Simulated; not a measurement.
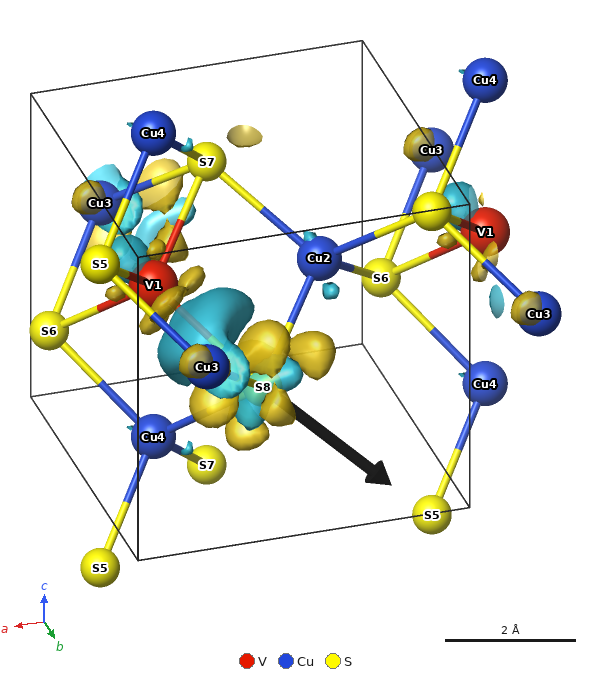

Figure. VCu₃S₄. S8 was moved by 0.10 Å along [−2 1 −2] in the axes of the cell drawn (arrow, not to scale). Change of the density less the rigid motion of the neutral atom's own density: yellow surfaces at +0.006 and cyan ones at −0.006 e/Å³, in the cell of the calculation (origin moved) seen at an oblique angle.

Space group P-43m; spin-polarised.

Computed with DFT PBE, scalar-relativistic, plane waves, PAW.

Core electrons are frozen (PAW), so the fields are smoothed inside the atomic spheres.

Question: How do the electrons respond beyond following the atom?

Answer: About 0.08 e is rearranged in the cell. Outside the cores the largest gain lies at the edge of the masked core of S, and the largest loss, 0.04 e/Å³, lies 1.0 Å from a vanadium nucleus and 1.3 Å from a sulfur one.

Question: What restoring force does the calculation give for this move?

Answer: The force on it changes by 1.15 eV/Å along the move, against it: a stiffness of about 12 eV/Å² for this sublattice shift.

Timing: of two timed runs behind this (inputs of 8 atoms), the shorter took 2.1 min of wall time and the longer 7.4 min, on 2 threads of Arm Neoverse N1. Launch command: `dft run input.yaml --threads 2 --pin off --max-ram 4096MiB --backend cpu --events-out ev --progress --plain --runs-dir out`. The hosts were shared, and the program was a development build.
